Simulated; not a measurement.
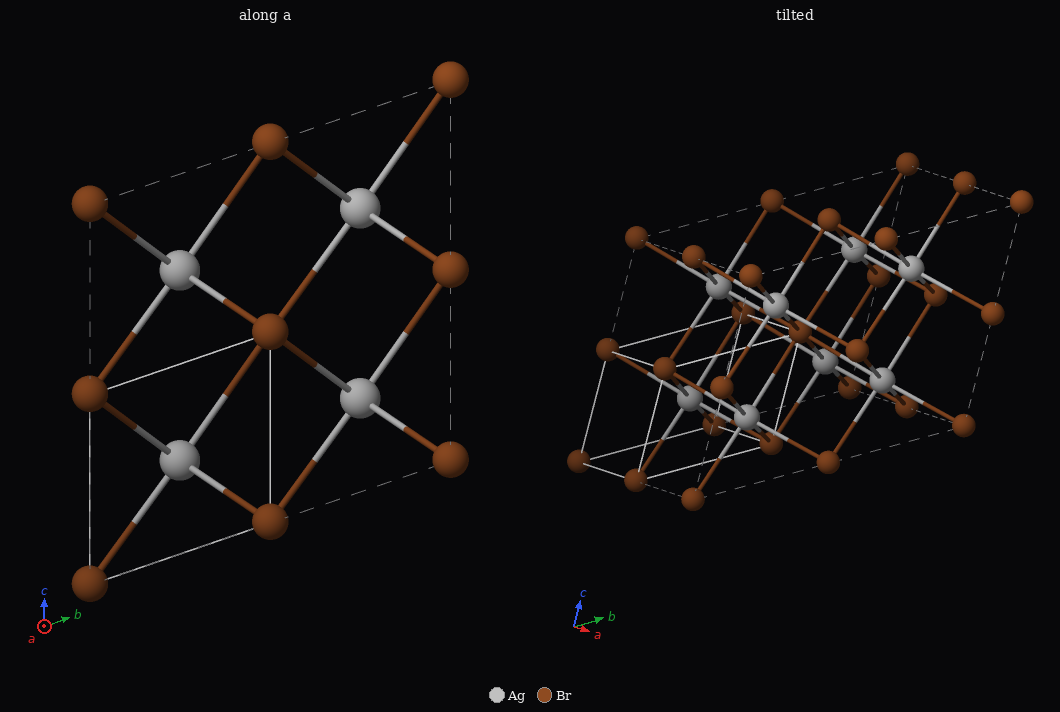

View along the a axis and slightly off an axis, drawn as a ball-and-stick model. The picture spans 2×2×2 cells, one simulation cell being drawn with solid lines.

The program read this input:
```yaml
crystal:
  lattice:
    - [0.0157866935, 3.0106984995, 2.998375066]
    - [3.0000778355, -0.001385304, 3.0155470635]
    - [2.991506267, 3.0192989285, 0.0071862645]
  atoms:
    - { symbol: Ag, position: [0.5079052684, 0.4992810242, 0.4933074618] }
    - { symbol: Br, position: [-0.0079052684, 0.0007189758, 0.0066925382] }
basis:
  ecutwfc: 420
kpoints:
  mp_grid: { grid: [10, 10, 10] }
hamiltonian:
  xc: pbesol
scf:
  occupations: { method: gaussian, width: 0.05 }
output:
  forces: true
  stress: true
  eigenvalues: true
```
Run as:
```sh
dft run input.yaml --threads 1 --pin off --max-ram 1331MiB --backend cpu --events-out ev --progress --plain --runs-dir out
```

Electronic-structure method: DFT PBEsol, scalar-relativistic, plane waves, PAW. Parameters: 420 eV cutoff, a 10×10×10 grid in reciprocal space, Gaussian smearing of 0.05 eV, no spin polarisation.

> Metal or not?

A semiconductor at this level, with a gap of 0.55 eV on the k-mesh (the true edges may lie between mesh points, so the gap can be somewhat smaller).

> Which way would the volume go on relaxing?

The computed pressure is -5.6 GPa (stretched: it would shrink).

Origin of the cell: a structure as deposited in the Crystallography Open Database. The cell was then strained or its atoms displaced on purpose. It was run through an electronic-structure code as a DFT input.

At this level of theory the cell isn't at rest (stretched, at -6 GPa), so its distances can differ from those at equilibrium, the more so the softer the solid.

The PBEsol single point behind this (2 atoms in its input) took 63 s (wall time) on one thread (processor not recorded). The program was a development build.
